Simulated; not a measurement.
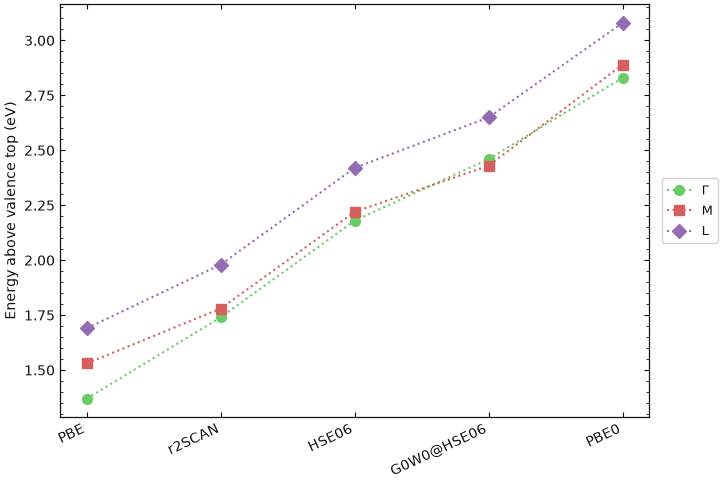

Lowest conduction level at each named k point, counted from the valence-band top at Γ, by several methods on one cell of wurtzite GaP, space group P6_3mc, 4 atoms in the cell, relaxed with r2SCAN; a = 3.842 Å, c = 6.337 Å (hexagonal axes). All runs are without spin-orbit coupling and carry no moments.

| method | program | Γ (eV) | M (eV) | L (eV) |
| --- | --- | --- | --- | --- |
| PBE | unnamed code | 1.37 | 1.53 | 1.69 |
| r2SCAN | unnamed code | 1.74 | 1.78 | 1.98 |
| HSE06 | unnamed code | 2.18 | 2.22 | 2.42 |
| G0W0@HSE06 | unnamed code | 2.46 | 2.43 | 2.65 |
| PBE0 | unnamed code | 2.83 | 2.89 | 3.08 |

Question: What does G0W0@r2SCAN give? It was run as: r2SCAN, built-in PAW set, 6×6×2 k mesh, 500 eV cutoff, fixed occupations, G0W0 with empty bands 304, screening cutoff 140 eV and frequency treatment contour deformation.

Answer: It starts from r2SCAN, whose row gives 1.74 eV at Γ. G0W0@r2SCAN gives 2.30 eV at Γ, 2.28 eV at M and 2.49 eV at L, which is +0.56 eV from r2SCAN at Γ.

Question: Does G0W0@r2SCAN shift these levels rigidly from r2SCAN?

Answer: The shifts are +0.56 eV at Γ, +0.50 eV at M and +0.51 eV at L, and at points that aren't plotted +0.58 eV (A), +0.42 eV (K) and +0.57 eV (H): over the named points that both runs hold, a spread of 0.16 eV on a mean of 0.52 eV, so one shift describes them only roughly.

Question: How do the methods rank at Γ?

Answer: From low to high: PBE 1.37, r2SCAN 1.74, HSE06 2.18, G0W0@r2SCAN 2.30, G0W0@HSE06 2.46, PBE0 2.83 eV. Too close to rank are HSE06 against G0W0@r2SCAN (different meshes and cutoffs).

Settings. PBE: built-in PAW set, 12×12×4 k mesh, 420 eV cutoff, Fermi-Dirac smearing of 0.02 eV. r2SCAN: built-in PAW set, 12×12×4 k mesh, 500 eV cutoff, fixed occupations. HSE06: built-in PAW set, 6×6×4 k mesh, 420 eV cutoff, fixed occupations. G0W0@HSE06: HSE06, built-in PAW set, 6×6×2 k mesh, 420 eV cutoff, fixed occupations, G0W0 with empty bands 304, screening cutoff 140 eV and frequency treatment contour deformation. PBE0: built-in PAW set, 6×6×4 k mesh, 420 eV cutoff, fixed occupations.

These are six of the 10 methods that were run on this cell. The usual form of GaP is zincblende. r2SCAN, HSE06, G0W0@r2SCAN, G0W0@HSE06 and PBE0: the PAW data sets were made with another functional. LDA, GGA and most meta-GGA functionals understate gaps. HSE06 and PBE0: the k mesh is thin for exact exchange. G0W0@r2SCAN and G0W0@HSE06: the filled d shell of Ga makes GW gaps converge slowly, so they lie under their value at the basis limit. G0W0@r2SCAN: the k mesh is coarse, so the values aren't converged. G0W0@HSE06: the k mesh is coarse, so the values aren't converged, least of all with exact exchange. The GW values are at finite bands, cutoffs and mesh, short of the basis limit.

Time and hardware: 6 timed runs behind this (inputs of 4 atoms) took 7.5 s to 6 min of wall time each (median 1.8 min), on 2 threads of Arm Neoverse V2. Among them: PBE band structure, 7.5 s; r2SCAN single point, 13 s; PBE0 single point, 1.8 min; HSE06 single point, 1.8 min. Launch command of the longest: `dft run input.yaml --threads 2 --pin off --max-ram 3686MiB --backend cpu --events-out ev --progress --plain --runs-dir out`. The times give a sense of scale, and aren't a controlled comparison. The hosts were shared, so the times are rough. The program was a development build.
